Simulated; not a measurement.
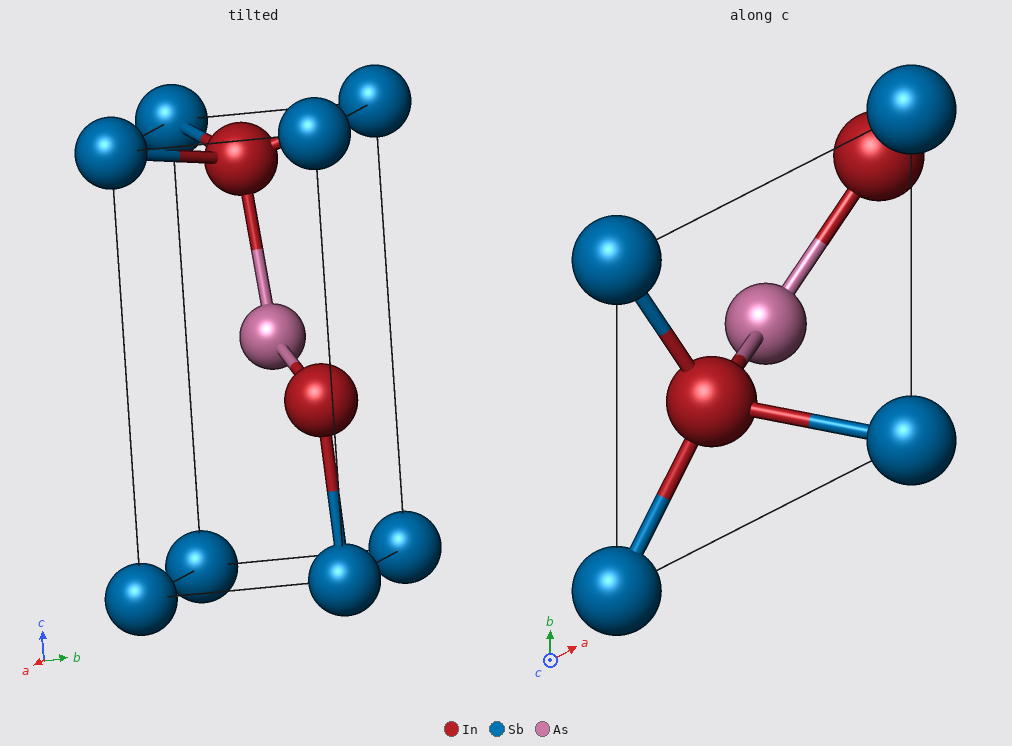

A ball-and-stick picture of a crystal structure, seen slightly off an axis and along the c axis. One unit cell is framed, with atoms on its boundary repeated.

Size of the cell: a = 4.46 Å, b = 4.46 Å, c = 7.73 Å, α = 73.25°, β = 73.25°, γ = 60.00°.

What is the chemical formula?

In$_{2}$SbAs. The cell holds 2 In, 1 Sb, 1 As, counting shared atoms by their share.

How far does the bonding extend?

The bonds build a three-dimensional framework.

It derives from a structure listed in the Materials Project. The cell was then strained or its atoms displaced on purpose. It was set up as input for a calculation with the program.

Run time: the PBEsol single point behind this was stopped at its time limit after 2.8 min of wall time on 2 threads of Intel Xeon Platinum 8259CL (Skylake/Cascade Lake). Shared host; development build.
